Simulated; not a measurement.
System: PtZn, space group P4/mmm (No. 123), 2 atoms in the cell.

Space group P4/mmm (No. 123). a = 2.864 Å, b = 2.864 Å, c = 3.510 Å, α = 90.00°, β = 90.00°, γ = 90.00°
```tsv
atom	site	symmetry	x	y	z
Pt	1a	4/mmm	0.0000	0.0000	0.0000
Zn	1d	4/mmm	0.5000	0.5000	0.5000
```

Level of theory: RPBE, built-in PAW, no spin polarisation, no spin-orbit coupling, 9×9×8 k mesh, 420 eV cutoff, Fermi-Dirac smearing of 0.05 eV.

What will the band structure look like? The path is Γ–X–M–Γ–Z–R–A–Z|X–R|M–A.

A metal: 3 bands cross the Fermi level along this path. Bands cross the Fermi level on Γ–Z, R–A, A–Z, X–R and M–A, and not on Γ–X, X–M, M–Γ and Z–R. At R the nearest levels lie 1.24 eV below and 3.08 eV above the Fermi level.

Spin-orbit coupling is left out, which matters for Pt. The PAW data sets were made with another functional. The k mesh is thin for a metal, so its Fermi level is uncertain. The cell is at 7 GPa in this functional.

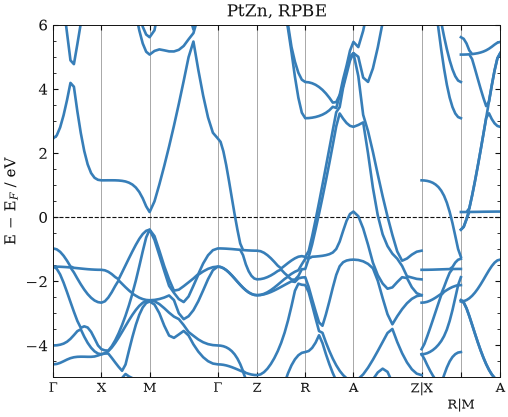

Band structure. Energies are counted from the Fermi level.

The RPBE band structure behind this (2 atoms in its input) took 2 s of wall time on 2 threads of Arm Neoverse V2, with a peak memory of 0.32 GiB. The command was `dft run input.yaml --threads 2 --pin off --max-ram 5632MiB --backend cpu --events-out ev --progress --plain --runs-dir out`. The host was shared with other jobs. The program was a development build.
